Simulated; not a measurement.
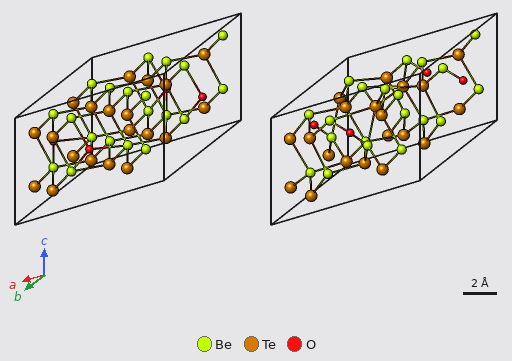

Two geometries of a defect cell of composition Be₈Te₈O, drawn at one scale. One is the start of a relaxation, the other its converged end. The picture is a ball-and-stick view of the conventional cell (2 times the calculation's cell) (origin shifted), seen from a free direction. Lengths and directions refer to the drawn axes.

Theory: DFT PBE, scalar-relativistic, plane waves, PAW. (plane-wave cutoff 420 eV; k-point mesh 2 × 2 × 2; occupations gaussian; smearing width 0.02 eV; no spin polarisation; atoms relaxed in a fixed cell; force threshold 0.02 eV/Å; at most 60 steps)

Q: Which one is relaxed?

A: The right one is the relaxed one. Case: O interstitial, charge +0, atoms relaxed. Over 23 accepted moves (25 points after the start) the energy falls by 3.388 eV per cell of the calculation. The largest force component goes from 0.54 to 0.015 eV/Å. The line search rejected the trial steps at points 19, 23 of the run, counted from 0. The O atom moves most: 1.14 Å along [0 −1 3]. Largest moves by element: O 1.14 Å, Be 1.09 Å, Te 0.82 Å. The cell stays as it was. Among the contacts that change: Te–Te 4.004 → 2.832 Å, Be–Te 2.452 → 3.623 Å, Be–O 2.586 → 3.742 Å, Be–O 2.471 → 1.499 Å. Near contacts open: Be–Te (2.45 → 3.62 Å). Among the angles between lasting bonds that change: Te–Be–Te 109.5° → 70.9°, Be–Te–Be 109.5° → 89.1°, Te–Be–Te 109.5° → 129.1°. Cost: 110 s on 4 threads of Arm Neoverse V2 (shared host), peak memory 1.1 GiB.

Limits of the set-up: the periodic images lie only 8.0 Å apart, so the values are limited by the cell's size.
